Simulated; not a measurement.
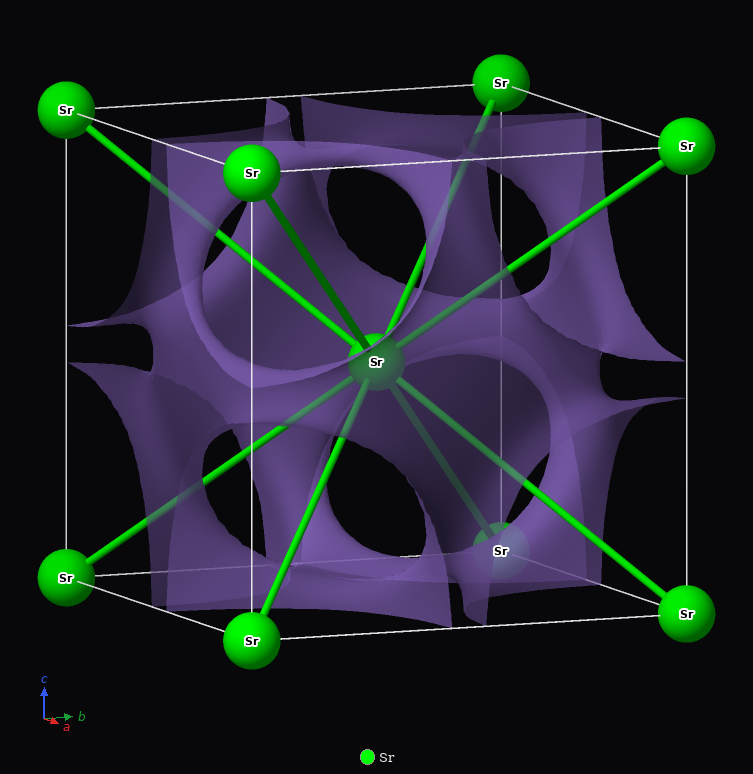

Figure. Sr. Isosurface of the ELF at 0.55 (purple), seen slightly off an axis. Core shells and regions of very low density are left out. Sticks mark near contacts.

Space group Im-3m.

Method: DFT r2SCAN, scalar-relativistic, plane waves, PAW.

Core electrons are frozen (PAW), and the valence fields are smoothed inside the atomic spheres.

```xyz
2
Lattice="4.8088 0.0000 0.0000 0.0000 4.8088 0.0000 0.0000 0.0000 4.8088" Properties=species:S:1:pos:R:3 pbc="T T T"
Sr    0.0000    0.0000    0.0000
Sr    2.4044    2.4044    2.4044
```

Question: What do the ELF domains correspond to?

Answer: The ELF exceeds this value in one network that runs through the whole crystal, counted in one cell of 2 atoms. Regions shared between cells count once. There are no localised bonds or lone pairs at this value.

Values along some short contacts:
Sr–Sr (4.16 Å): the ELF is about 0.20 at the midpoint: no localised pair shows between them.

Question: Metal or insulator at this level of theory?

Answer: It is metallic or semimetallic at this level of theory: no gap opens.

Time and hardware: a run of the r2SCAN cell relaxation behind this needed 29 s of wall time on one thread of Arm Neoverse V1. Launch command: `dft run input.yaml --threads 1 --pin off --max-ram 2560MiB --backend cpu --events-out ev --progress --plain --runs-dir out`. The host was shared, and the program was a development build.
